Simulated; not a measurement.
Cell and atoms:

```
Rb Se Th
1.0
     4.33152    0.00000    0.00000
     0.00000    5.71591    0.00000
     0.00000    0.00000   24.39585
Rb Se Th
2 12 4
Direct
  0.00000 0.00000 0.00000
  0.50000 0.50000 0.50000
  0.50000 0.26032 0.88395
  0.50000 0.50000 0.73057
  0.00000 0.76032 0.61605
  0.50000 0.73968 0.88395
  0.00000 0.23968 0.61605
  0.00000 0.00000 0.76943
  0.00000 0.76032 0.38395
  0.00000 0.00000 0.23057
  0.50000 0.26032 0.11605
  0.00000 0.23968 0.38395
  0.50000 0.73968 0.11605
  0.50000 0.50000 0.26943
  0.00000 0.50000 0.81620
  0.50000 0.00000 0.68380
  0.50000 0.00000 0.31620
  0.00000 0.50000 0.18380
```

Q: Before looking at a picture, describe the arrangement of atoms.

A: It has the composition RbTh2Se6. Space group: Immm (No. 71). Lattice: body-centred orthorhombic. Content of the cell: 2 Rb, 4 Th, 12 Se (Z = 2).

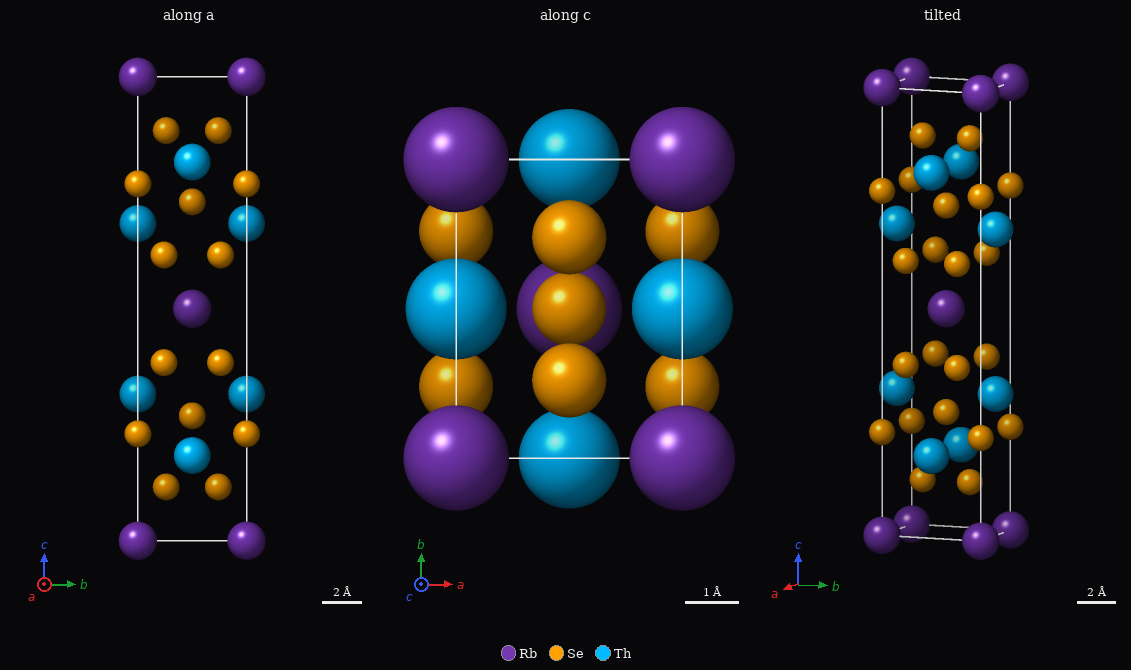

Shown here is a spheres-only view of the crystal, taken along the a axis, along the c axis and slightly off an axis. Lines trace the edges of the conventional unit cell. Colours: rubidium purple, thorium blue, selenium orange.

The initial geometry was a structure listed in the Materials Project. It was relaxed with DFT PBE, scalar-relativistic, plane waves, PAW under a constraint or pressure on the cell, so some stress remains.

Time and hardware: the PBE fixed-volume relaxation behind this (9 atoms in its input) was stopped at its time limit after 4.4 min of wall time on 4 threads (processor not recorded). The program was a development build.
